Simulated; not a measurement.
# Calculations on Sr

Part 1: Relaxation

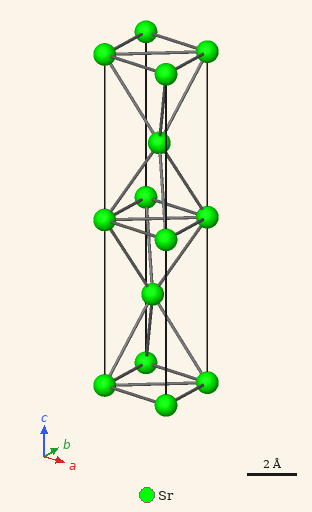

Crystalline Sr (set up in P6_3/mmc), before the relaxation. The picture is a ball-and-stick view of the cell of the calculation, seen slightly off an axis.

Method: DFT PBE, scalar-relativistic, plane waves, PAW.

The input:
```yaml
crystal:
  lattice:
    - [4.3012039437, 0.0, 0.0]
    - [-2.1506019719, 3.7249518821, 0.0]
    - [0.0, 0.0, 14.18482419]
  atoms:
    - { symbol: Sr, position: [0.0, 0.0, 0.0] }
    - { symbol: Sr, position: [0.33333333, 0.66666667, 0.25] }
    - { symbol: Sr, position: [0.0, 0.0, 0.5] }
    - { symbol: Sr, position: [0.66666667, 0.33333333, 0.75] }
basis:
  ecutwfc: 420
kpoints:
  mp_grid: { grid: [12, 12, 4] }
hamiltonian:
  xc: pbe
scf:
  occupations: { method: gaussian, width: 0.1 }
output:
  forces: true
  stress: true
  eigenvalues: true
relax:
  adjacent_minimum: "off"
  f_tol: 0.005
  max_steps: 80
  cell: { stress_tol: 0.05 }
```

Run as
```bash
dft run input.yaml --threads 1 --pin off --max-ram 2560MiB --backend cpu --events-out ev --progress --plain --runs-dir out
```

> What does the optimiser find from here?

No atom moves by more than 0.005 Å relative to the cell. Cell: a = b 4.301 → 4.263 Å (−0.9 %), c 14.185 → 13.977 Å (−1.5 %). Volume −3.2 %. Some distances before and after: Sr1–Sr2 4.329 → 4.274 Å, Sr1–Sr1 4.301 → 4.263 Å. The space group stays P6_3/mmc (No. 194). Over 2 accepted moves (3 points after the start) the energy falls by 2.1 meV per atom. All forces vanish by symmetry, so only the cell relaxes. Pressure: −0.35 GPa at the start and 0.01 GPa at the end. At 1 point the geometry stayed and the basis and grid were re-selected for the new cell (energy shift of less than 0.05 meV per atom at most each time).

The end point in the same view:

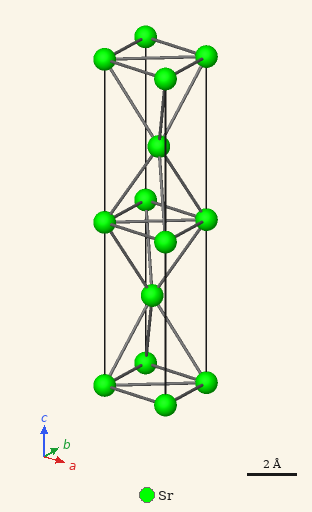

Part 2: Relaxation

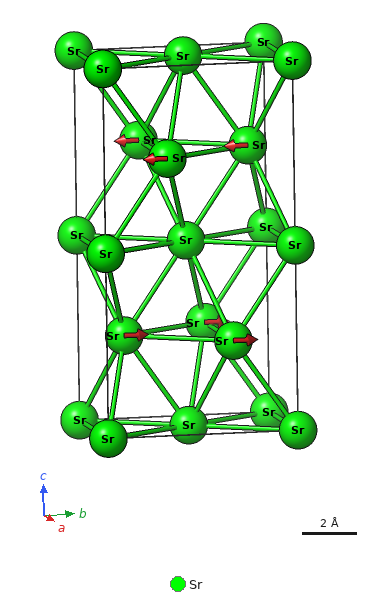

A relaxation of solid Sr (set up in C2/c). The starting structure is drawn; red arrows show the displacements, 20 times their true length.

The picture is a ball-and-stick view of the conventional cell (2 times the calculation's cell), seen slightly off an axis. Lengths and directions refer to the drawn axes.

Case: shear of c along a, cell held, atoms relaxed: +6.0 %.

Theory: DFT PBE, scalar-relativistic, plane waves, PAW.

Input file:
```yaml
crystal:
  lattice:
    - [4.2627211507, 0.0, 0.0]
    - [-2.1313605754, 3.6916248058, 0.0]
    - [0.8385990032, 0.0, 13.9766500542]
  atoms:
    - { symbol: Sr, position: [0.0, 0.0, 0.0] }
    - { symbol: Sr, position: [0.3333333333, 0.6666666667, 0.25] }
    - { symbol: Sr, position: [0.0, 0.0, 0.5] }
    - { symbol: Sr, position: [0.6666666666, 0.3333333333, 0.75] }
basis:
  ecutwfc: 420
kpoints:
  mp_grid: { grid: [12, 12, 4] }
hamiltonian:
  xc: pbe
scf:
  occupations: { method: gaussian, width: 0.1 }
output:
  forces: true
  stress: true
  eigenvalues: true
relax:
  adjacent_minimum: "off"
  f_tol: 0.008
  max_steps: 40
```

Command:
```bash
dft run input.yaml --threads 1 --pin off --max-ram 2560MiB --backend cpu --events-out ev --progress --plain --runs-dir out
```

**What happened in the run?**

After 3 geometry steps the energy has fallen by 0.2 meV per atom. Largest force component: 0.014 eV/Å at the start, 0.00013 eV/Å at the end. The largest moves, 0.049 Å, are those of Sr2 and Sr4. Sr2 goes along +b. The lattice vectors keep their values. Near-neighbour distances that change, for instance: Sr1–Sr2 4.279 → 4.251 Å, Sr1–Sr2 (another image) 4.173 → 4.188 Å, Sr1–Sr2 (another image) 4.382 → 4.396 Å.

Part 3: A change

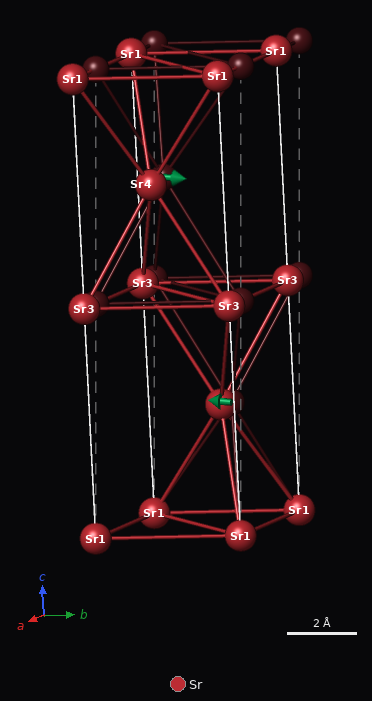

Solid Sr (set up in P6_3/mmc), drawn pale, and a changed version of it, drawn solid. The green arrows show how the atoms are displaced (without the part that the change of the cell carries along), magnified 5 times. The picture is a ball-and-stick view of the cell of the calculation, seen slightly off an axis.

Theory: DFT PBE, scalar-relativistic, plane waves, PAW. Settings: plane-wave cutoff 420 eV; k-point mesh 12 × 12 × 4; occupations gaussian; smearing width 0.1 eV; no spin polarisation.

**Describe the change and its computed effect.**

Shear of c along a, +12.0 %, is applied. The cell is then held and the atoms relaxed. The energy rises by 11.8 meV per atom. The pressure goes from 0.0 to 0.0 GPa. The principal stresses (compression positive) are 0.4 GPa along [3 0 −1], 0.2 GPa along [1 2 0], −0.5 GPa roughly along [3 0 1]. The drawn cell changes at constant volume: a = b unchanged at 4.263 Å, c 13.977 → 14.077 Å (+0.7 %), α 90.0° → 93.4°, β 90.0° → 83.2°. The largest moves relative to the cell, 0.15 Å, are those of Sr atoms. Some distances before and after: Sr–Sr 4.268 → 4.129 to 4.541 Å. The space group (tolerance 0.01 Å) goes from P6_3/mmc (No. 194) to C2/c (No. 15).

Part 4: Series

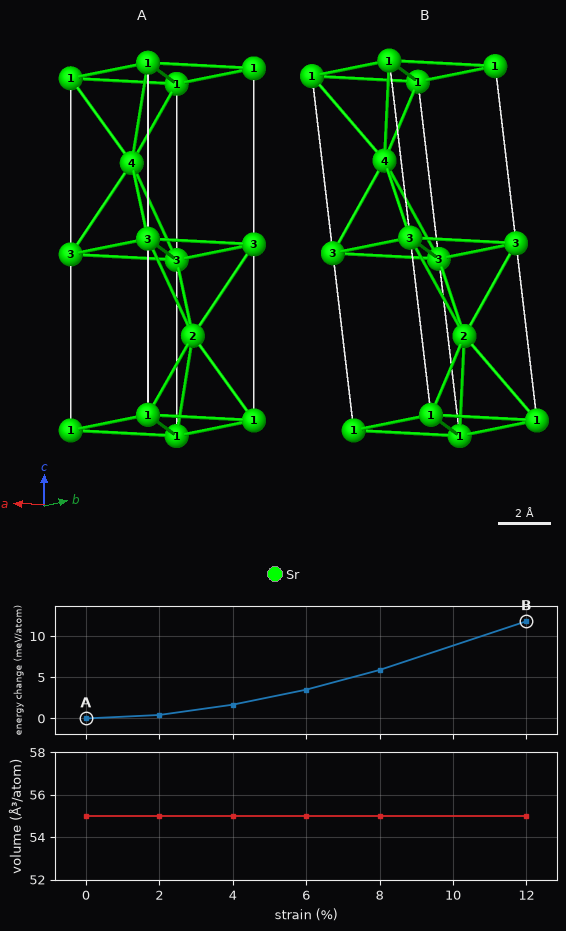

Members of a series of calculations on crystalline Sr (set up in P6_3/mmc), marked on the first curve. A ball-and-stick model of the cell of the calculation, seen from a free direction.

The calculation used DFT PBE, scalar-relativistic, plane waves, PAW. Set-up: plane-wave cutoff 420 eV; k-point mesh 12 × 12 × 4; occupations gaussian; smearing width 0.1 eV; no spin polarisation.

Describe the series.

Shear of c along a, cell held, atoms relaxed. A (strain 0.0 %): energy change 0.0 meV/atom, volume 54.99 Å³ per atom. B (strain 12.0 %): energy change 11.8 meV/atom, volume 54.99 Å³ per atom. The rest compares A with B. The drawn cell changes at constant volume: a = b unchanged at 4.263 Å, c 13.977 → 14.077 Å (+0.7 %), α 90.0° → 93.4°, β 90.0° → 83.2°. Some distances before and after: Sr–Sr 4.268 → 4.129 to 4.541 Å.

Wall-clock times with 4 atoms in the input, where recorded: PBE single point, 12 s on one thread of Arm Neoverse V1; PBE cell relaxation, 66 s on one thread of AMD EPYC 7R43 (Zen 3); PBE relaxation (5 runs), 64 s to 2.4 min each on one thread of Arm Neoverse V1. Each time covers all that its run computed. The hosts were shared, so the times are rough. The program was a development build.
